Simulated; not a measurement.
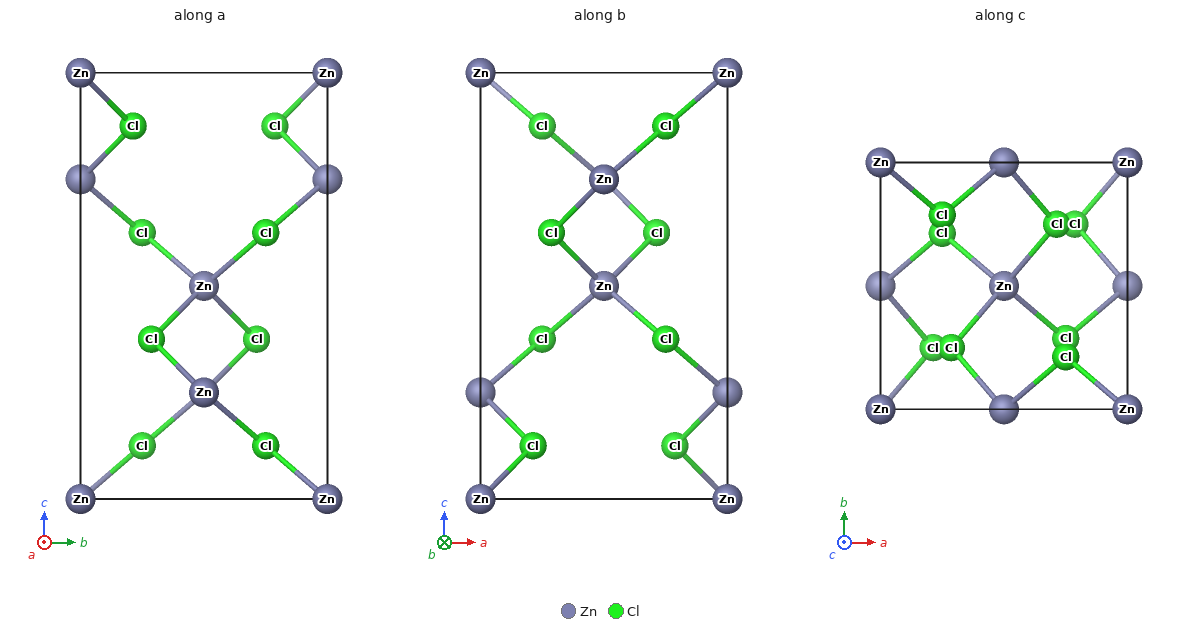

Ball-and-stick drawing of the structure, looking along the a axis, along the b axis and along the c axis. Thin lines show the conventional unit cell, with boundary atoms drawn in all their periodic places.

The cell is given by a = 5.85 Å, b = 5.85 Å, c = 10.10 Å, α = 90.00°, β = 90.00°, γ = 90.00°.

Treated as bonds: Cl–Zn up to 2.90 Å (cut-off distances).

The composition is ZnCl2.

**What lattice type does the structure have?**

Body-centred tetragonal.

**Which space group does it belong to?**

I-42d (No. 122), with Zn on 4a and Cl on 8d.

**Describe the coordination of Zn.**

Four Cl in a tetrahedral arrangement at about 2.3 Å.

**Which atoms are bonded to Cl?**

Two Zn in a bent arrangement at about 2.3 Å.

**Does the bonding give isolated units, chains, sheets or a framework?**

The bonds build a three-dimensional framework.

It derives from a structure as deposited in the Crystallography Open Database. This is the structure after a relaxation with DFT PBE, scalar-relativistic, plane waves, PAW.

Cost: a run of the PBE cell relaxation behind this (6 atoms in its input) took 6.3 s of wall time on 4 threads of Intel Xeon Platinum 8259CL (Skylake/Cascade Lake), with a peak memory of 0.6 GiB. The host was shared, so the time is rough. The program was a development build.
